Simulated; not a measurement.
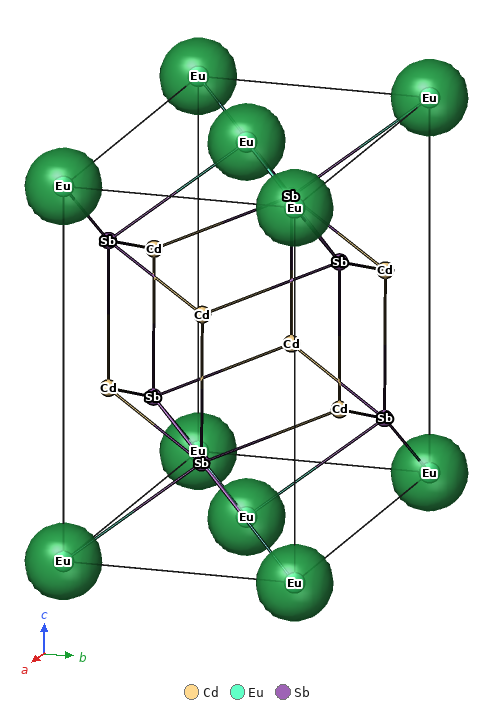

EuCd2Sb2. Isosurface of the magnetisation density (up minus down) at +0.6 e/Å³ (green), seen at an oblique angle. Sticks mark near contacts.

Space group Cm; a structure from a database of computed crystals, not necessarily the ambient phase; started from the EuCd2Sb2 prototype, which need not be the ambient phase; changed on purpose from its base cell (atom 1 (Cd) moved 0.05 A along y); no Hubbard U on the f states and no spin–orbit coupling; spin-polarised.

Computed with DFT PBE, scalar-relativistic, plane waves, PAW.

```
Cd Eu Sb
1.0
     0.00000   -8.28850    0.00000
    -4.78537    0.00000    0.00000
     0.00000    0.00000   -7.65053
Cd Eu Sb
4 2 4
Direct
  0.82730 0.50000 0.63581
  0.32730 0.00000 0.63581
  0.66667 0.00000 0.36419
  0.16667 0.50000 0.36419
  0.50000 0.50000 0.00000
  0.00000 0.00000 0.00000
  0.83333 0.50000 0.24239
  0.33333 0.00000 0.24239
  0.66667 0.00000 0.75761
  0.16667 0.50000 0.75761
```

### Which atoms carry the moments, and with what signs?

The spin density sits on Eu: +6.9 μB (×2) in one cell of 10 atoms: parallel moments, as they must be, since the calculation's own cell holds one magnetic site. The cell of the calculation (5 atoms) carries 7.0 μB of net spin moment.

The PBE single point behind this (5 atoms in its input) took 43 s of wall time on 4 threads of Arm Neoverse V2, with a peak memory of 1.1 GiB. The command was `dft run input.yaml --threads 4 --pin off --max-ram 7168MiB --backend cpu --events-out ev --progress --plain --runs-dir out`. The host was shared, and the program was a development build.
